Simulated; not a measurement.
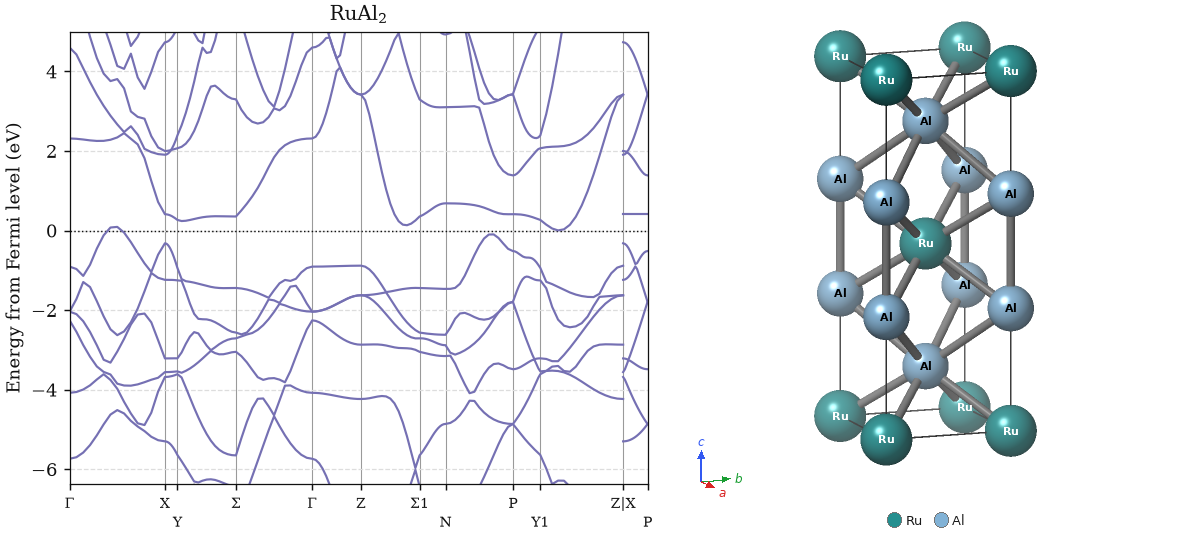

Band structure, beside the structure. Energies are counted from the Fermi level.

System: RuAl$_{2}$, space group I4/mmm, 3 atoms in the primitive cell.

```cif
data_structure
_symmetry_space_group_name_H-M 'P 1'
_symmetry_Int_Tables_number 1
_cell_length_a 4.7435
_cell_length_b 4.7435
_cell_length_c 4.7435
_cell_angle_alpha 142.386
_cell_angle_beta 142.386
_cell_angle_gamma 54.248
_cell_volume 39.49
loop_
_atom_site_label
_atom_site_type_symbol
_atom_site_fract_x
_atom_site_fract_y
_atom_site_fract_z
_atom_site_occupancy
Ru1 Ru 0.00000 0.00000 0.00000 1
Al1 Al 0.34080 0.34080 0.00000 1
Al2 Al 0.65920 0.65920 0.00000 1
```

Computed with an electronic-structure code: PBEsol, built-in PAW, no spin polarisation, no spin-orbit coupling, 10×10×10 k mesh, 420 eV cutoff, Fermi-Dirac smearing of 0.05 eV.

Question: Does this material conduct, going by its bands?

Answer: A metal: bands cross the Fermi level along this path.

The PAW data sets were made with another functional. The bands barely touch at this filling, so a functional that widens gaps may open one. The k mesh is thin for a metal, so its Fermi level is uncertain. The cell is under a strain of −2 % (biaxial). The cell is at 7 GPa in this functional. The cell comes from a database of computed structures, and whether it is the stable form of this composition wasn't checked. Bands are joined in order of energy, so crossings between the computed points show as kinks or gaps. In reduced coordinates of the cell that was run, X is (−0.5, 0.5, 0), Y is (−0.5, 0.5, −0.066), Σ is (−0.283, 0.283, −0.283), Z is (0.5, 0.5, −0.5), Σ1 is (0.283, 0.717, −0.717), N is (0, 0.5, −0.5), P is (−0.25, 0.75, −0.25) and Y1 is (0.066, 0.934, −0.5).

The PBEsol band structure behind this (3 atoms in its input) took 7.2 s on 2 threads of AMD EPYC (Zen 3), with a peak memory of 0.37 GiB. Command: `dft run input.yaml --threads 2 --pin off --max-ram 5632MiB --backend cpu --events-out ev --progress --plain --runs-dir out`. The host was shared with other jobs. The program was a development build.
